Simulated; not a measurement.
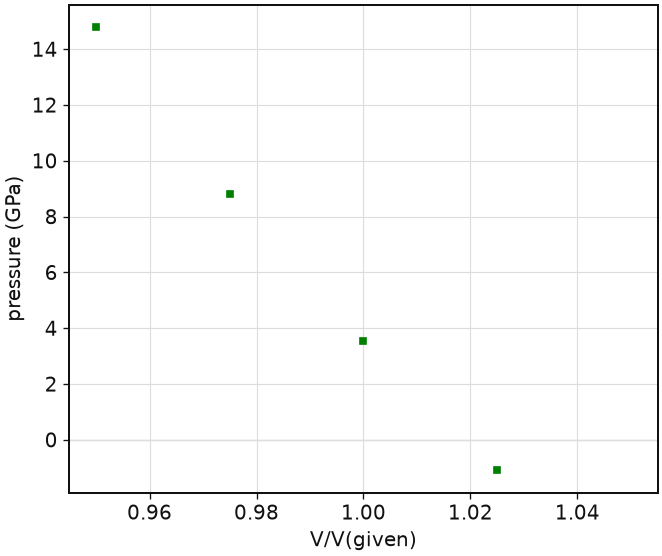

The picture above shows the pressure against V/V(given) for ZrRu, space group Pm-3m (No. 221).

Starting cell:
```
Zr Ru
1.0
     3.25000    0.00000    0.00000
     0.00000    3.25000    0.00000
     0.00000    0.00000    3.25000
Zr Ru
1 1
Cartesian
  1.6250 1.6250 1.6250
  0.0000 0.0000 0.0000
```

Computed with an electronic-structure code: periodic Kohn-Sham DFT of a crystal at fixed atoms, scaled to the stated factor times the given cell; pressure positive in compression. Level: PBE.

- method: frozen-core PAW
- relativity: scalar
- k mesh: 13×13×13
- occupations: Fermi–Dirac
- smearing width: 0.08 eV
- wave cutoff: 420 eV
- PAW set: soft_2

V(given) is 17.16 Å³/atom.

The point at V/V(given) 1.050 is left out of the plot. What does the calculation give there?

| V/V(given) | pressure (GPa) |
| --- | --- |
| 1.050 | −5.2 |

Timing: 5 timed runs behind this (inputs of 2 atoms) took 4.4 to 30 s of wall time each (median 7.7 s), on one thread of Intel Xeon Platinum 8488C (Sapphire Rapids). The hosts were shared, so the times are rough. The program was a development build.
